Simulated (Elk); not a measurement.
System: PtS₂, space group P-3m1 (No. 164).

Structure:
```cif
data_structure
_symmetry_space_group_name_H-M 'P 1'
_symmetry_Int_Tables_number 1
_cell_length_a 3.5432
_cell_length_b 3.5432
_cell_length_c 5.0388
_cell_angle_alpha 90.000
_cell_angle_beta 90.000
_cell_angle_gamma 120.000
_cell_volume 54.78
loop_
_atom_site_label
_atom_site_type_symbol
_atom_site_fract_x
_atom_site_fract_y
_atom_site_fract_z
_atom_site_occupancy
Pt1 Pt 0.00000 0.00000 0.00000 1
S1 S 0.66667 0.33333 0.77300 1
S2 S 0.33333 0.66667 0.22700 1
```

Computed with Elk 11.2.3 (patched build): all-electron LAPW DFT, no spin polarisation; energies at scaled volumes of the given cell, shape and fractions fixed, counted from the fit's minimum, third-order Birch-Murnaghan fit. Level: PBEsol.

k mesh 9×9×5; occupations Fermi–Dirac; smearing width 0.05 eV; potentials APW+lo converged; program settings rgkmax 10.

Predict the energy against volume. The volume takes the values 17.17, 17.53, 17.90, 18.26, 18.63, 18.99, 19.36 Å³/atom.

A third-order Birch–Murnaghan fit gives V0 = 19.05 Å³/atom, B0 = 139 GPa and B′ = 4.7. The energy is 98.82 meV/atom at volume 17.17 Å³/atom and 2.07 meV/atom at 19.36 Å³/atom; the lowest computed point is at volume 18.99 Å³/atom (0.08 meV/atom).

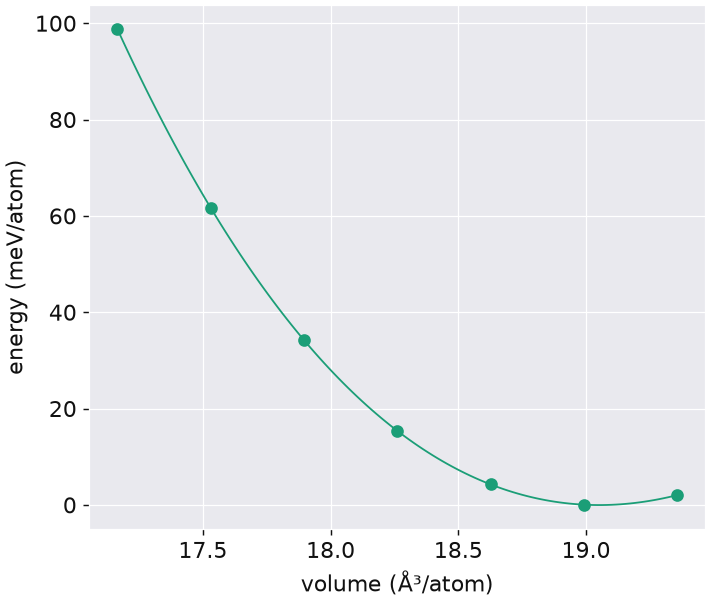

Note: spin-orbit coupling left out, heavy elements; the atomic fractions, and in a volume scan the shape, are frozen while scaling, which makes layered, chain and framework solids too stiff.

Cost: the PBEsol equation of state behind this (3 atoms in its input) took 61 min of wall time on 4 threads of Intel Xeon at 2.5 GHz (Skylake/Cascade Lake). Launch command: `OMP_NUM_THREADS=4 elk`. The host was shared with other jobs, which can slow a run.
